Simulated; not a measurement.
System: HfSeS (a slab or sheet, periodic in two directions).

Structure:
```
CELL_PARAMETERS angstrom
3.67540 0.00000 0.00000
-1.83770 3.18300 0.00000
0.00000 0.00000 32.07960
ATOMIC_POSITIONS crystal
S 0.33333 0.66667 0.45271
Hf 0.66667 0.33333 0.49638
Se 0.00000 0.00000 0.54734
```

Method: a free-standing sheet under strain in its plane, atoms relaxed at each strain, energy counts from the given unstrained cell, the sheet is isolated along c, plane waves with PAW datasets, Γ-centred k mesh. Level: PBE with D3(BJ), no spin polarisation.

```tsv
setting	value
wave cutoff	420 eV
k mesh	9×9×1
occupations	Gaussian
smearing width	0.02 eV
boundary	isolated
strain kind	along x
```

Predict the energy change against strain. The strain takes the values −2, 0, 2, 5 %.

The energy rises on both sides of the starting structure, which is therefore the lowest of these points. The energy change is 11.75 meV/cell at strain −2 % and 63.90 meV/cell at 5 %; the lowest computed point is at strain 0 % (0.00 meV/cell), and no other minimum shows.

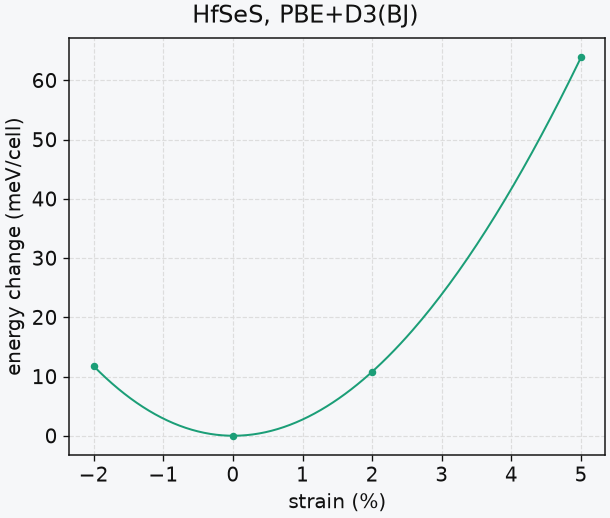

Limits of the calculation: a crossing between the sampled k points may be missed; odd k mesh can miss points on the zone edge.

Wall time of the runs with 3 atoms in the input: PBE+D3(BJ) cell relaxation, 46 s; PBE+D3(BJ) relaxation (3 runs), 78 to 91 s each. They ran on 2 threads (processor not recorded). Launch command: `dft run input.yaml --threads 2 --pin off --max-ram 6144MiB --backend cpu --events-out ev --progress --plain --runs-dir out`. Each time covers all that its run computed. The program was a development build.
